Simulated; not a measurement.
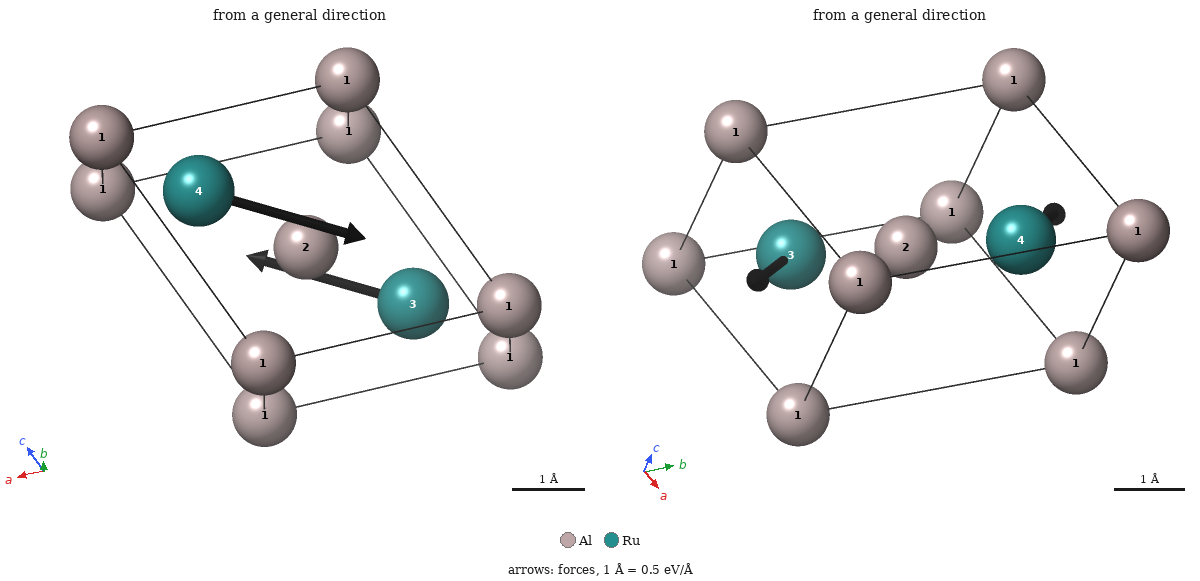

We look at a spheres-only model of the crystal from two general directions. The box is the simulation cell; atoms on or close to its faces, edges and corners are drawn wherever they repeat. The arrows are the computed forces on the atoms.

System: AlRu. Computational set-up: unnamed code, DFT PBEsol, scalar-relativistic, plane waves, PAW, a kinetic-energy cutoff of 420 eV, the zone sampled with 18×18×18 points, Gaussian smearing of 0.15 eV, no spin polarisation.

Question: Would an optimiser stop at this geometry?

Answer: No. The atoms still feel forces of up to about 0.99 eV/Å, far above a usual threshold of 0.01 to 0.03 eV/Å.

Question: Which atom feels the largest force?

Answer: Ru3 and Ru4, about 0.99 eV/Å.

The structure comes from a structure as deposited in the Crystallography Open Database. The cell was then strained or its atoms displaced on purpose. The program was used for an electronic-structure calculation on it.

Time and hardware: the PBEsol single point behind this (4 atoms in its input) took 15 s of wall time on 2 threads of Intel Xeon Platinum 8259CL (Skylake/Cascade Lake), with a peak memory of 0.69 GiB. The host was shared, and the program was a development build.
